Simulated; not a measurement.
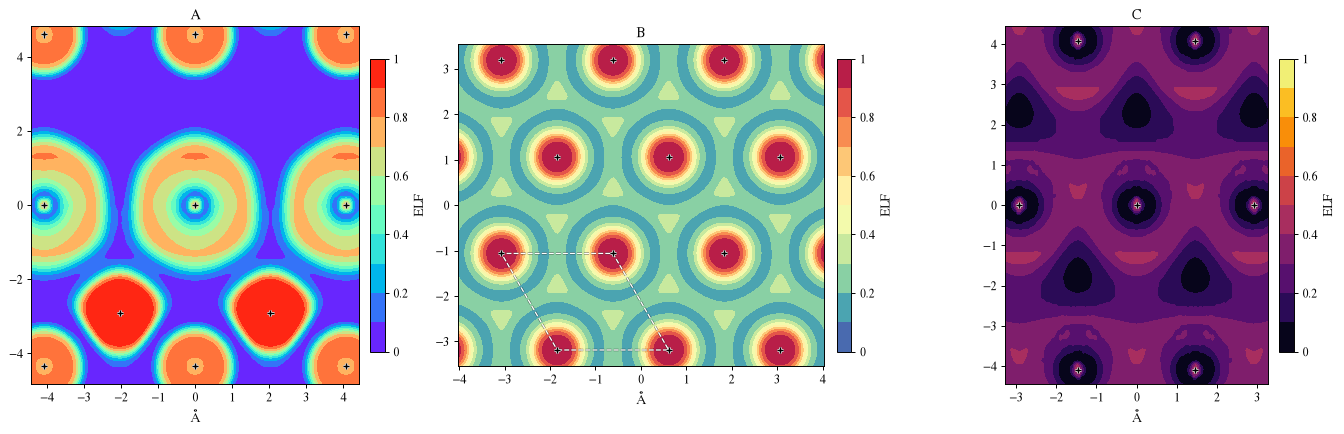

The electron localisation function of 3 systems, each on a plane through atoms (crosses mark nuclei in the plane).

Theory: Kohn-Sham DFT of a periodic cell, LDA, built-in PAW.

System 1: Co, the (001) plane of the conventional cell. Space group P-3m1; a cell that goes back to a database of computed crystals (as listed there, or changed since), not necessarily the ambient phase; not relaxed (largest force 0.6 eV/Å); computed pressure about −10 GPa in this cell; spin-polarised.

```xyz
2
Lattice="2.4537 0.0000 0.0000 -1.2269 2.1250 0.0000 0.0000 0.0000 4.0084" Properties=species:S:1:pos:R:3 pbc="T T T"
Co    0.0000    1.4167    2.9668
Co    1.2269    0.7083    1.0416
```

System 2: Ga, the (001) plane of the conventional cell. Space group Cmcm; computed pressure about −5 GPa in this cell.

```yaml
crystal:
  lattice:
    - [2.91921, 0.00000, 0.00000]
    - [0.00000, 8.18384, 0.00000]
    - [0.00000, 0.00000, 3.19099]
  atoms:
    - { symbol: Ga, position: [0.00000, 0.86700, 0.75000] }
    - { symbol: Ga, position: [0.50000, 0.36700, 0.75000] }
    - { symbol: Ga, position: [0.00000, 0.13300, 0.25000] }
    - { symbol: Ga, position: [0.50000, 0.63300, 0.25000] }
```

System 3: CaHI, the (010) plane of the conventional cell. Space group P4/nmm; not relaxed (largest force 0.8 eV/Å); computed pressure about −4 GPa in this cell.

Question: Match each panel to its system.

Answer: Panel A is system 3, CaHI: the plane holds I, Ca and H. Ca–H (2.49 Å): the ELF climbs to about 1 towards the hydrogen. Panel B is system 1, Co: the plane holds Co. Co–Co (2.45 Å): the ELF is about 0.25 at the midpoint; no localised pair shows between them. Panel C is system 2, Ga: the plane holds Ga.

Wall time of the runs: LDA single point (2 runs, 2 atoms), 7.5 to 18 s each on 1 to 2 threads; LDA band structure (6 atoms), 46 s on 2 threads. They ran on Intel Xeon at 2.3 GHz or Intel Xeon at 2.5 GHz (Skylake/Cascade Lake). Launch command of the longest: `dft run input.yaml --threads 2 --pin off --max-ram 5632MiB --backend cpu --events-out ev --progress --plain --runs-dir out`. This isn't a like-for-like benchmark. The hosts were shared with other jobs. The program was a development build.
